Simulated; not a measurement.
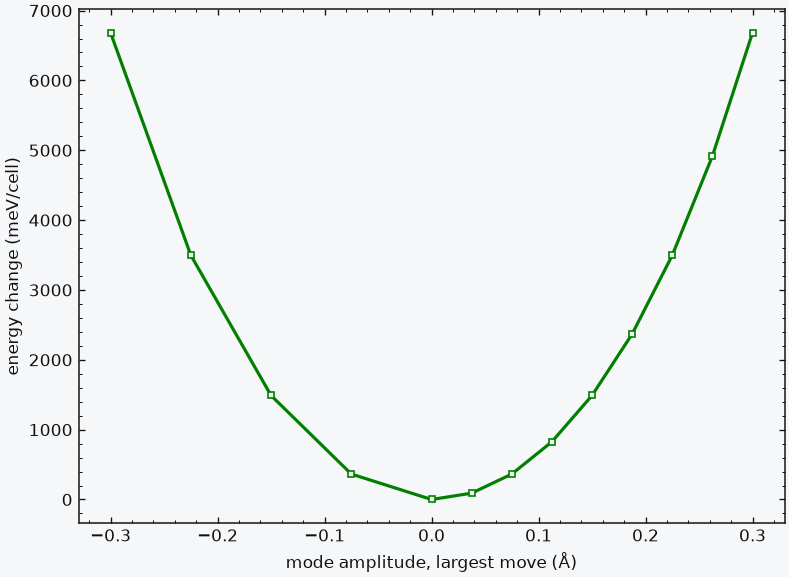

Figure. Energy change against mode amplitude for BN, space group P6_3/mmc (No. 194).

The points at mode amplitude −0.225, −0.075, 0.15 and 0.3 follow from computed ones by symmetry.

The energy rises on both sides of the starting structure, which is therefore the lowest of these points. The energy change is 6681.5 meV/cell at mode amplitude −0.3000 Å and 6681.5 meV/cell at 0.3000 Å; the lowest computed point is at mode amplitude 0.0000 Å (0.0 meV/cell). The harmonic force constant k (E = k x²/2 near the start) is 129 eV/Å². The phonon wavenumber is 1350 cm⁻¹.

Computed with an electronic-structure code: a normal mode of the cell frozen into a crystal at growing amplitude, by plane-wave density functional theory with PAW datasets, free energies less that of the undisturbed cell; scalar-relativistic. Level: LDA, no spin polarisation.

wave cutoff 420 eV; k mesh 12×12×4; occupations Gaussian; smearing width 0.05 eV; k shift (0, 0, 0) (mesh steps); start as given.

The given structure:
```
CELL_PARAMETERS angstrom
2.50399 0.00000 0.00000
-1.25200 2.16852 0.00000
0.00000 0.00000 6.66120
ATOMIC_POSITIONS crystal
B 0.33333 0.66667 0.25000
B 0.66667 0.33333 0.75000
N 0.33333 0.66667 0.75000
N 0.66667 0.33333 0.25000
```

Displacement pattern for amplitude 1 (x, y, z for each atom, in the order of the cell):
```json
{"atom": "B1", "x": "1.00", "y": "0.00", "z": "0.00"}
{"atom": "B2", "x": "0.00", "y": "0.00", "z": "0.00"}
{"atom": "N3", "x": "0.00", "y": "0.00", "z": "0.00"}
{"atom": "N4", "x": "-0.77", "y": "0.00", "z": "0.00"}
```

Limits of the calculation: atoms far too close at some points of the scan; reference crystal is not relaxed.

Cost: 9 of the runs behind this (LDA single point; inputs of 4 atoms) needed 0.6 to 14 s of wall time each (median 9.3 s), on 2 threads of Intel Xeon 6975P-C (Granite Rapids) or Intel Xeon at 2.5 GHz (Skylake/Cascade Lake). Launch command: `dft run input.yaml --threads 2 --pin off --max-ram 5120MiB --backend cpu --events-out ev --progress --plain --runs-dir out`. The hosts were shared, and the program was a development build.
